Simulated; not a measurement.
Zr$_{3}$Al$_{2}$

```
CELL_PARAMETERS angstrom
7.53086 0.00000 0.00000
0.00000 7.53086 0.00000
0.00000 0.00000 6.85619
ATOMIC_POSITIONS crystal
Zr 0.00000 0.50000 0.75000
Zr 0.00000 0.50000 0.25000
Zr 0.50000 0.00000 0.75000
Zr 0.50000 0.00000 0.25000
Zr 0.15671 0.15671 0.00000
Zr 0.65671 0.34329 0.50000
Zr 0.34329 0.65671 0.50000
Zr 0.84329 0.84329 0.00000
Zr 0.69910 0.30090 0.00000
Zr 0.80090 0.80090 0.50000
Zr 0.19910 0.19910 0.50000
Zr 0.30090 0.69910 0.00000
Al 0.37871 0.37871 0.78692
Al 0.87871 0.12129 0.28692
Al 0.12129 0.87871 0.28692
Al 0.62129 0.62129 0.78692
Al 0.12129 0.87871 0.71308
Al 0.87871 0.12129 0.71308
Al 0.37871 0.37871 0.21308
Al 0.62129 0.62129 0.21308
```

Space group P4₂/mnm; a structure from a database of computed crystals, not necessarily the ambient phase.

All numbers below come from an electronic-structure code, DFT LDA, scalar-relativistic, plane waves, PAW.

> What will maps of the valence pseudo-density and electron localisation function show?

Zr–Al (2.89 Å): ρ at the midpoint is about 0.21 e/Å³; the ELF peaks at about 0.55 in the valence shell of Al, 1.0 Å from its nucleus, and is about 0.25 at the midpoint: no localised pair shows between them.

> Metal or insulator at this level of theory?

It has no gap at the Fermi level at this level of theory.

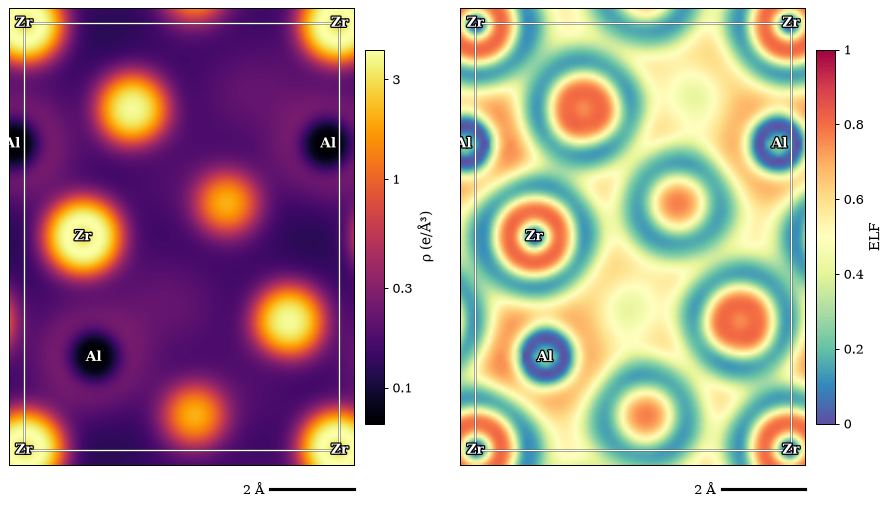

Computed valence pseudo-density and electron localisation function on the (011) plane of the conventional cell, in this order. Atoms just off the plane (Zr, 0.5 Å away) can leave unmarked features too.

In a PAW calculation such maps are meaningful between the atoms, not at the nuclei.

The LDA single point behind this (20 atoms in its input) needed 74 s of wall time on 8 threads of Arm Neoverse V2, with a peak memory of 4.4 GiB. Command: `dft run input.yaml --threads 8 --pin off --max-ram 22528MiB --backend cpu --events-out ev --progress --plain --runs-dir out`. The host was shared with other jobs. The program was a development build.
